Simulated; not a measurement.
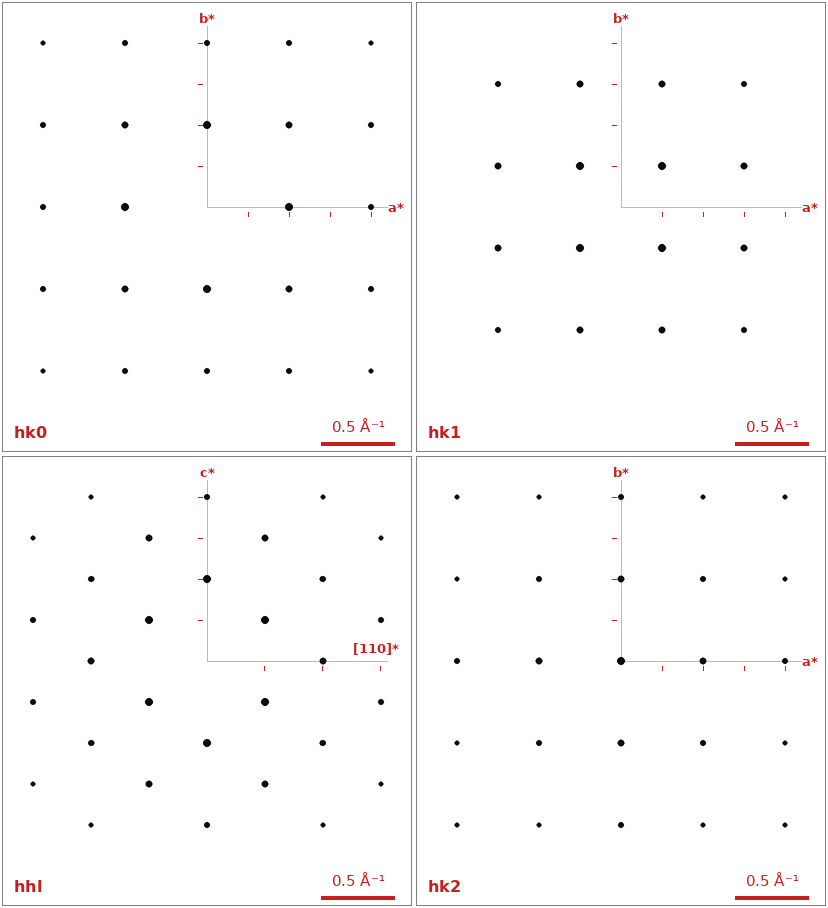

Simulated precession-type sections (X-rays; kinematic intensities, B = 0.5 Å²). The ticks mark integer indices of the conventional cell.

The compound is Ni. Structure: the input geometry of an electronic-structure calculation (not necessarily at equilibrium).

### Read the reciprocal cell and give the direct cell.

a* = 0.283, b* = 0.283, c* = 0.283 Å⁻¹; the cell is cubic with a = 3.54 Å.

### Which reflection conditions do the layers show?

Reflections are present only under these conditions. hkl: h + k = 2n, h + l = 2n; hk0: h = 2n, k = 2n; hhl: h + l = 2n; h00: h = 2n. The lattice is face-centred (F).

### Which space groups fit?

The intensities have Laue symmetry m-3m (the hk0 layer shows 4mm, hk1 shows 4mm). With these conditions the candidates are F432 (No. 209), F-43m (No. 216), Fm-3m (No. 225). Diffraction geometry alone does not choose among them; the structure has Fm-3m.

Time and hardware: the calculation behind this (2 atoms in its input) took 7.7 s (wall time) on 2 threads (processor not recorded). The program was a development build.
